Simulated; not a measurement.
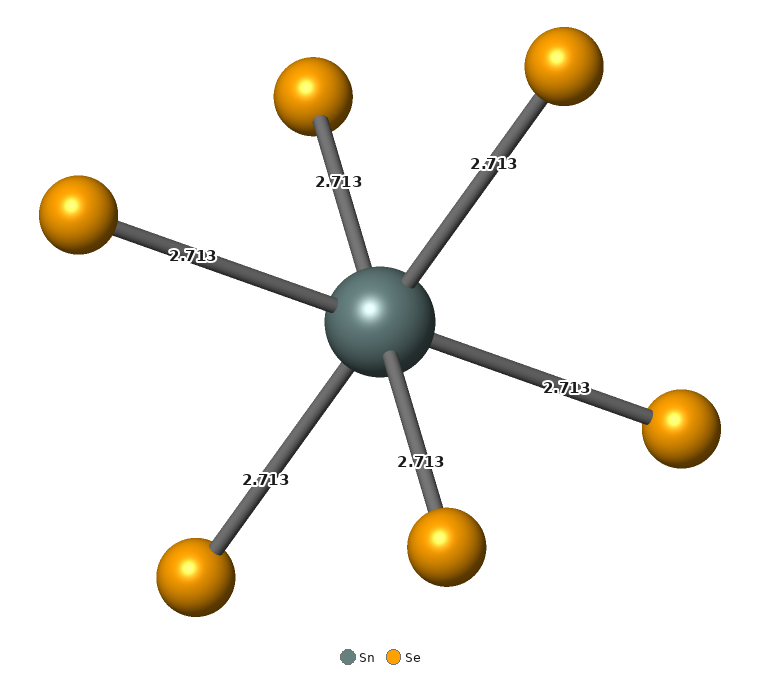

The surroundings of site Sn1 (at 0.000, 0.000, 0.000) in SnSe₂ (P-3m1), with bond lengths in Å.

The cell is taken from a calculation's input that goes back to an entry of the Crystallography Open Database (an earlier step may have relaxed or displaced it).

```
CELL_PARAMETERS angstrom
3.82516 0.00000 0.00000
-1.91258 3.31269 0.00000
0.00000 0.00000 6.22706
ATOMIC_POSITIONS crystal
Sn 0.00000 0.00000 0.00000
Se 0.33333 0.66667 0.25308
Se 0.66667 0.33333 0.74692
```

Bond valence s = exp((R0 − d)/b), R0 fitted to published crystal structures with b = 0.37 Å; R0 in Å: Sn4+–Se 2.522.

Calculate the bond-valence sum of Sn1 from the bonds drawn.

6 × 0.597 = 3.58 v.u., against a formal valence of 4: underbonded (bonds long for this ion) by 0.42.

And over the whole structure?

| site | x, y, z | formal valence | bond-valence sum | difference |
| --- | --- | --- | --- | --- |
| Sn1 | 0.000, 0.000, 0.000 | +4 | 3.60 | -0.40 |
| Se1 | 0.333, 0.667, 0.253 | −2 | 1.80 | -0.20 |

These sums include all anions within 5 Å. The global instability index (root mean square of the differences over all atoms) is 0.28 v.u.: above 0.2, which by the usual rule of thumb marks a strained structure, or a parameter that doesn't suit the bond. The cell was not relaxed for this table, and a volume that is off by a few per cent shifts all sums together.

Cost: the PBE single point behind this (3 atoms in its input) took 0.87 s of wall time on 4 threads of Arm Neoverse V1. Command: `dft run input.yaml --threads 4 --pin off --max-ram 3686MiB --backend cpu --events-out ev --progress --plain --runs-dir out`. The host was shared with other jobs. The program was a development build.
